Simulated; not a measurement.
# Single-point calculation, with input and output: MnPd

- system: MnPd (P4/mmm, 2 atoms in the cell)
- method: DFT PBE, scalar-relativistic, plane waves, PAW, spin-polarised

The structure derives from an entry of the Crystallography Open Database. It belongs to a series of runs on one base structure; here: held moment: 4.38 μB a cell. Figures and captions count atoms from 1; the log counts them from 0 in places.

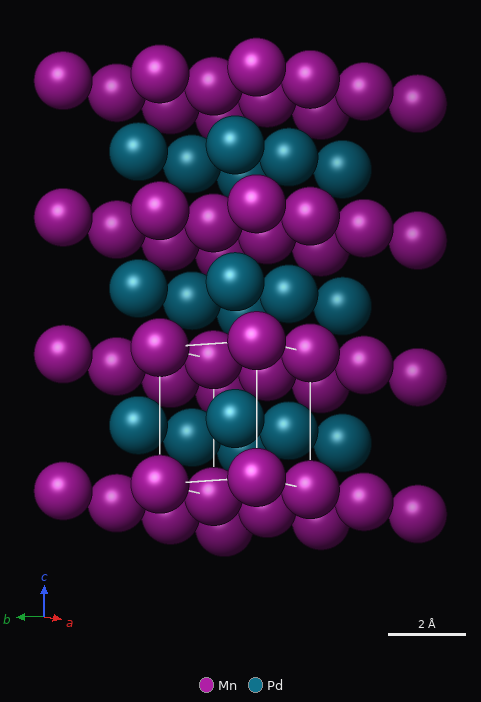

The input geometry (spheres-only view of the cell of the calculation, repeated 3 × 2 × 3, seen at an oblique angle).

Input file
```yaml
crystal:
  lattice:
    - [2.877, 0.0, 0.0]
    - [0.0, 2.877, 0.0]
    - [0.0, 0.0, 3.585]
  atoms:
    - { symbol: Mn, position: [0.0, 0.0, 0.0] }
    - { symbol: Pd, position: [0.5, 0.5, 0.5] }
basis:
  ecutwfc: 420
kpoints:
  mp_grid: { grid: [14, 14, 12] }
hamiltonian:
  xc: pbe
scf:
  occupations: { method: gaussian, width: 0.1 }
  lower_state_search: "off"
output:
  forces: true
  stress: true
  eigenvalues: true
magnetization:
  spin_polarized: true
  initial_magnetization: 4.38
  spin_locking: { lock_magnetization: hard }
```

Machine: 1 thread of Arm Neoverse V1, 24 GiB of memory available, shared host.

Launched with:
```bash
dft run input.yaml --threads 1 --pin off --max-ram 2560MiB --backend cpu --events-out ev --progress --plain --runs-dir out
```

Log
```
Warning: output.stress: scf.convergence.dr2_threshold = 1e-7 eV (the SCF's general default) is looser than the 2e-10 eV advised for a printed stress (1e-10 eV for each atom of the cell: 2). What an SCF threshold leaves in a stress goes as its square root, and in the free energy as the threshold itself, and one threshold admits the most on a small cell: of the crystals measured, under no hybrid functional and no lock of the moments, on runs that ended without the residual-converged pass, on stresses that held no estimate of that error, the worst erred by over 100 MPa in a component at 1e-7 eV an atom and by under 5 at 1e-10. Set scf.convergence.dr2_threshold to 2e-10 eV or tighter. The threshold is an SCF's pass mark: one that does not reach it within its budget of iterations ends unconverged, or closes short of it on a stop that the run arms, and scf.convergence.dr2_threshold's page says what that costs each kind of run
Engine: dft, aarch64-unknown-linux-gnu
Pseudopotentials: kind: paw
Pseudopotential: Mn, paw, valence charge 15, recommended cutoff 420 eV (normal), Mn.paw
Pseudopotential: Pd, paw, valence charge 18, recommended cutoff 420 eV (normal), Pd.paw
Functional definition: PBE
  parameter kappa = 0.804
  parameter beta = 0.06672455060314922
  exchange = pbe_x(kappa = kappa, mu = beta*pi^2/3)
  correlation = pbe_c(beta = beta)
Crystal: 2 atoms, lattice volume = 29.674 Å³
Basis set: ecut = 420 eV, 575 PW (Γ), exchange–correlation on 40×40×48 points (8 copies of the dense FFT grid, shifted against one another)
Bands: 23, of which v1, the nominal top of the filled ones, is band 17 counted from 1 (16 counted from 0)
Symmetry: 16 space group operations
Space group: P4/mmm (ITA 123), of the structure as read, at distance tolerance 3.1e-5 Å
Magnetic group: BNS 123.339 (UNI 999), of the structure as read, at distance tolerance 3.1e-5 Å
k-points: 252 of 2352
Non-local potential: Mn, projectors of the file, l = 0: 3, l = 1: 2, l = 2: 3, l = 3: 1
Non-local potential: Pd, projectors of the file, l = 0: 2, l = 1: 2, l = 2: 2, l = 3: 1
PAW form: soft (Blöchl's): semilocal exchange-correlation on the pseudo side does not see the compensation charge
PAW one-centre angular grid: Mn, 590 points (default); XC on 64 Gauss nodes
PAW one-centre angular grid: Pd, 590 points (default); XC on 64 Gauss nodes
Initial density: superposition of atomic densities (chi_scale 0.1, normalization cell)
Starting moments: Σ|m| = 4.38 μB on 2 of 2 sites
Initial wavefunctions: pseudopotential atomic-orbital guess
Functional: x = pbe(κ = 0.804, μ = 0.2195149727645171), c = pbe(β = 0.06672455060314922)
SCF iter   1: F=—  HF=-10879.300110 eV  |F-HF|=—  |Δ(HF+E_count)|=         —  Δρ=2.98e-1 (↑2.39e-1 ↓2.98e-1)  dr2=1.29e2  dr2_m=4.02e-1  M=4.380 μB ∫|m|=4.381 μB  β_m=0.30  ethr=3.10e-3  ⟨swp⟩=4.5  Hψ=43826  notcnv=0
preconditioner: auto → none  [metal: Δε(μ)=0.004 eV  Ē_g=7.314 eV  σ=0.100 eV  W_gap=0.02  n_scr=6 (ndim 8)  ℏωp=28.1 eV  f_vac=0.000  D(μ)=1.83/eV (n_scr^D=18)  sad-step TF]
SCF iter   2: F=—  HF=-10873.544513 eV  |F-HF|=—  |Δ(HF+E_count)|=    5.76e0  Δρ=2.34e-1 (↑9.04e-2 ↓2.34e-1)  dr2=1.93e1  dr2_m=3.25e0  M=4.380 μB ∫|m|=4.380 μB  β_m=0.26  ethr=3.10e-3  ⟨swp⟩=3.8  Hψ=30482  notcnv=0  defer=675
SCF iter   3: F=—  HF=-10871.501590 eV  |F-HF|=—  |Δ(HF+E_count)|=    2.04e0  Δρ=1.77e-1 (↑5.27e-2 ↓1.77e-1)  dr2=5.42e0  dr2_m=3.33e0  M=4.380 μB ∫|m|=4.382 μB  β_m=0.34  ethr=3.10e-3  ⟨swp⟩=3.0  Hψ=25821  notcnv=0  defer=678
SCF iter   4: F=—  HF=-10871.593442 eV  |F-HF|=—  |Δ(HF+E_count)|=   9.19e-2  Δρ=9.71e-2 (↑5.43e-2 ↓9.71e-2)  dr2=7.30e-1  dr2_m=1.52e0  M=4.380 μB ∫|m|=4.401 μB  β_m=0.25  ethr=3.10e-3  ⟨swp⟩=3.4  Hψ=23276  notcnv=0  defer=698
SCF iter   5: F=—  HF=-10871.904308 eV  |F-HF|=—  |Δ(HF+E_count)|=   3.11e-1  Δρ=4.06e-2 (↑4.06e-2 ↓2.91e-2)  dr2=1.43e-1  dr2_m=3.15e-1  M=4.380 μB ∫|m|=4.440 μB  β_m=0.47  ethr=2.21e-3  ⟨swp⟩=2.2  Hψ=17586  notcnv=0  defer=716
SCF iter   6: F=—  HF=-10872.019823 eV  |F-HF|=—  |Δ(HF+E_count)|=   1.16e-1  Δρ=2.68e-2 (↑1.91e-3 ↓2.68e-2)  dr2=3.10e-1  dr2_m=4.88e-2  M=4.380 μB ∫|m|=4.496 μB  β_m=0.52  ethr=4.33e-4  ⟨swp⟩=2.2  Hψ=18928  notcnv=0  defer=720
SCF iter   7: F=—  HF=-10872.003266 eV  |F-HF|=—  |Δ(HF+E_count)|=   1.66e-2  Δρ=1.08e-2 (↑2.45e-3 ↓1.08e-2)  dr2=6.70e-2  dr2_m=5.13e-3  M=4.380 μB ∫|m|=4.483 μB  β_m=0.76  ethr=4.33e-4  ⟨swp⟩=2.0  Hψ=14190  notcnv=0  defer=723
SCF iter   8: F=—  HF=-10871.997534 eV  |F-HF|=—  |Δ(HF+E_count)|=   5.73e-3  Δρ=1.85e-3 (↑3.82e-4 ↓1.85e-3)  dr2=1.33e-3  dr2_m=2.75e-4  M=4.380 μB ∫|m|=4.475 μB  β_m=0.85  ethr=2.03e-4  ⟨swp⟩=2.0  Hψ=14564  notcnv=0  defer=723
SCF iter   9: F=—  HF=-10871.997553 eV  |F-HF|=—  |Δ(HF+E_count)|=   1.88e-5  Δρ=3.89e-4 (↑3.89e-4 ↓3.15e-4)  dr2=1.47e-4  dr2_m=6.73e-6  M=4.380 μB ∫|m|=4.473 μB  β_m=0.89  ethr=4.03e-6  ⟨swp⟩=1.7  Hψ=14063  notcnv=0  defer=716
SCF iter  10: F=—  HF=-10871.997537 eV  |F-HF|=—  |Δ(HF+E_count)|=   1.61e-5  Δρ=8.21e-5 (↑8.21e-5 ↓3.56e-5)  dr2=1.67e-6  dr2_m=6.43e-7  M=4.380 μB ∫|m|=4.473 μB  β_m=0.95  ethr=4.45e-7  ⟨swp⟩=1.1  Hψ=11011  notcnv=0  defer=716
SCF iter  11: F=—  HF=-10871.997535 eV  |F-HF|=—  |Δ(HF+E_count)|=   1.48e-6  Δρ=2.84e-5 (↑2.84e-5 ↓2.30e-5)  dr2=6.89e-7  dr2_m=5.91e-9  M=4.380 μB ∫|m|=4.472 μB  β_m=0.80  ethr=5.06e-9  ⟨swp⟩=2.0  Hψ=16728  notcnv=0  defer=716
iter 12 met the thresholds in force, and the SCF goes on: an eigenvalue changes by 1.10 meV, over its tolerance of 0.50 meV (output.eigenvalues, Limitations)
SCF iter  12: F=-10871.997535 eV  HF=-10871.997535 eV  |F-HF|=6.48e-8  |Δ(HF+E_count)|=   1.14e-7  Δρ=7.19e-6 (↑6.28e-6 ↓7.19e-6)  dr2=7.07e-8  dr2_m=7.38e-10  M=4.380 μB ∫|m|=4.472 μB  β_m=0.78  ethr=3.03e-10  ⟨swp⟩=6.5  Hψ=48721  notcnv=0
SCF iter  13: F=-10871.997535 eV  HF=-10871.997535 eV  |F-HF|=2.16e-9  |Δ(HF+E_count)|=   7.77e-9  Δρ=1.92e-6 (↑1.32e-6 ↓1.92e-6)  dr2=2.62e-9  dr2_m=2.11e-10  M=4.380 μB ∫|m|=4.472 μB  ethr=2.14e-10  ⟨swp⟩=2.0  Hψ=32986  notcnv=0
SCF 1 converged in 13 iterations: F = -10871.997535 eV  dr2 = 2.62e-9
  greatest PAW one-centre occupation: 1.002 electrons in one spin orbital (limit 2), on the Mn atom at site 0 (counted from 0), in its partial waves of l = 1
```

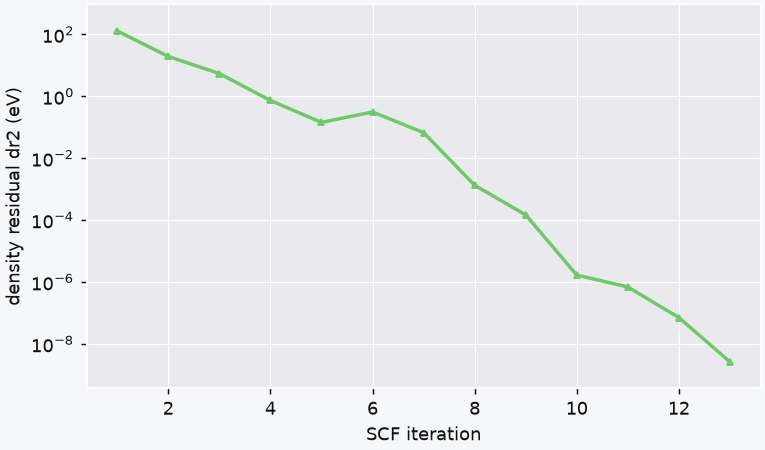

Convergence of the self-consistent field: density residual dr2 against the SCF iteration. The residual comes down, with one marked jump up, by a factor of about 2, at step 6.

```
SCF converged after 13 iterations
Stability checked in part: among states of this total moment the steps that led to this state did not find it unstable. No probe was made; neither looks for a lower state of another moment (fixed_total_moment; see scf.lower_state_search)
an eigenvalue changed by more than its tolerance at an iteration that met the thresholds in force, so the SCF went on 1 time: the last check found none over its tolerance
Magnetization: 4.3800 μB (18.6900 up, 14.3100 down)
Absolute magnetization: 4.4726 μB (∫|ρ↑−ρ↓|, with the PAW one-centre terms)
Spin contamination: 0.0891 ħ² per cell (⟨S²⟩ above its minimum at these occupations)
Per-site moments (μB) at R_I (Å): [(3.9027700095372744, 1.1184472353411168), (0.3674710882369342, 1.1184472353411168)]
Free energy (F): -10871.997535 eV
Harris-Foulkes:  -10871.997535 eV  (|F-HF|=2.16e-9)
Internal energy: -10871.993469 eV  (E = F + TS)
E sigma→0 (E₀):  -10871.995502 eV
Entropy (-TS):   -0.004066 eV (-2.033 meV/atom)
Fermi energy:    17.483035 (↑ 17.507314, ↓ 17.458757) eV
--- Per-component energies (eV) ---
  E_band       = -391.060631
  E_kinetic    = 814.401428
  E_local      = -3695.026704  (includes V_loc(G=0)·N_el)
  E_nonlocal   = 464.828453
  E_hartree    = 1507.095402
  E_xc         = -281.291327
  E_vxc        = -355.668267  (∫ρ·V_xc dr)
  E_paw        = -5054.112591  (= ΣΔE_a)
  E_vpaw       = -633.785585  (= ΣTr[D̂ρ^β])
  E_aug_tail   = 0.000195  (compensation charges beyond the density's cutoff)
  E_ewald      = -4627.888324
  E_smearing   = -0.004066  (= −TS)
  E_closure    = -0.000000  (closes the sum)
  Σ components = -10871.997535   (vs F -10871.997535, Δ=0.00e0)
--- Forces (eV/Å), atoms counted from 1 ---
  atom   1  Mn    -0.00000000     0.00000000     0.00000000
  atom   2  Pd     0.00000000     0.00000000     0.00000000
  max |Σ_I F_I| component: 9.33e-29 eV/Å
--- Stress (GPa, compression-positive) ---
        4.314154       0.000000       0.000000
        0.000000       4.314154       0.000000
        0.000000       0.000000       0.166098
  P = ⅓ Tr σ = 2.9315 GPa (29.315 kbar)
--- Band table (eV; the first three rows and the last of 504) ---
  k-point 0 ↑: bands = ["-67.3368", "-63.7096", "-33.1109", "-32.9964", "-32.9964", "-32.4050", "-32.4050", "-32.3990", "9.4709", "11.9952", "12.1995", "14.1692", "14.1692", "14.9236", "15.1671", "15.9353", "16.5747", "16.8502", "16.8502", "21.2199", "27.7179", "27.7179", "28.1669"]
  k-point 1 ↑: bands = ["-67.3367", "-63.7097", "-33.1094", "-32.9956", "-32.9956", "-32.4058", "-32.4058", "-32.4017", "9.5659", "12.0335", "12.2350", "14.1954", "14.1954", "14.8747", "15.1893", "15.9082", "16.5487", "16.7731", "16.7731", "20.7274", "27.8996", "27.8996", "28.7541"]
  k-point 2 ↑: bands = ["-67.3366", "-63.7097", "-33.1054", "-32.9934", "-32.9934", "-32.4089", "-32.4080", "-32.4080", "9.8458", "12.1391", "12.3389", "14.2738", "14.2738", "14.7342", "15.2545", "15.8299", "16.4730", "16.5604", "16.5604", "19.5989", "28.4248", "28.4248", "30.1405"]
  k-point 251 ↓: bands = ["-66.9822", "-59.4486", "-32.7698", "-32.7698", "-32.7258", "-28.3385", "-28.3385", "-28.2512", "12.8931", "13.4745", "13.4745", "15.8801", "16.2434", "16.9363", "16.9363", "16.9826", "19.6769", "20.4358", "25.6020", "25.6020", "25.6089", "25.6089", "26.5954"]
```

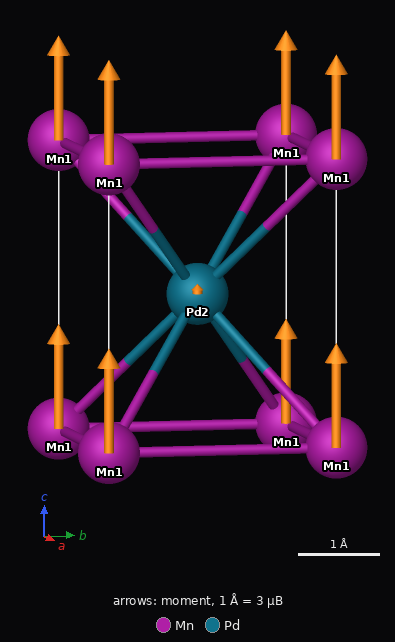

Magnetic moments of the sites as orange arrows (ball-and-stick view of the cell of the calculation, seen slightly off an axis; atoms are numbered from 1 in the order of the input); small moments hardly show. The run is collinear, so the axis drawn is arbitrary. Site moments: Mn1 (3.90 μB); Pd2 (0.37 μB). They are counted near the atoms and needn't add up to the moment of the cell.

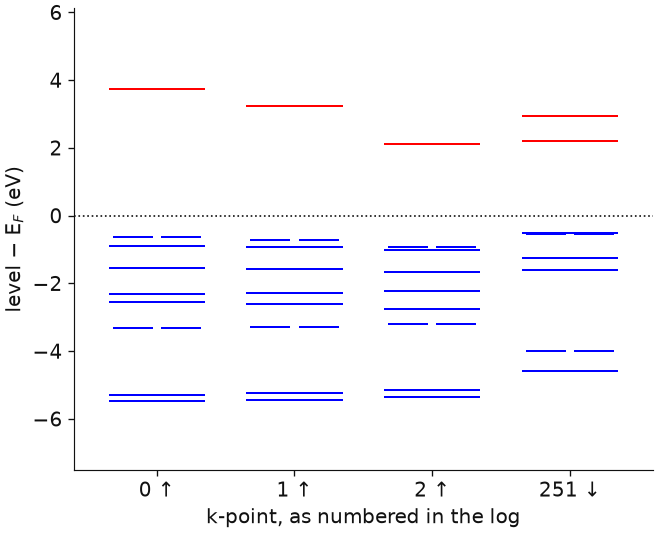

Kohn–Sham levels near the Fermi level (dotted) at the few k-points that the log prints; levels within 0.02 eV of each other stand side by side. The system is metallic on the full mesh.

Key numbers

| quantity | value |
| --- | --- |
| outcome | converged |
| space group (tolerance 0.01 Å) | P4/mmm (123) |
| electrons treated | 33 |
| free energy | −10871.9975 eV |
| Fermi energy | 17.483 eV |
| gap on the k-point mesh | none (metallic) |
| net moment of the cell | 4.38 μB |
| integrated absolute moment | 4.47 μB |
| pressure | 2.93 GPa |
| largest force (length of the vector) | under 0.001 eV/Å |
| wall time | 27 s |
| peak memory | 0.5 GiB |

Remarks

Warnings of the run: the SCF threshold is looser than advised for the printed stress.
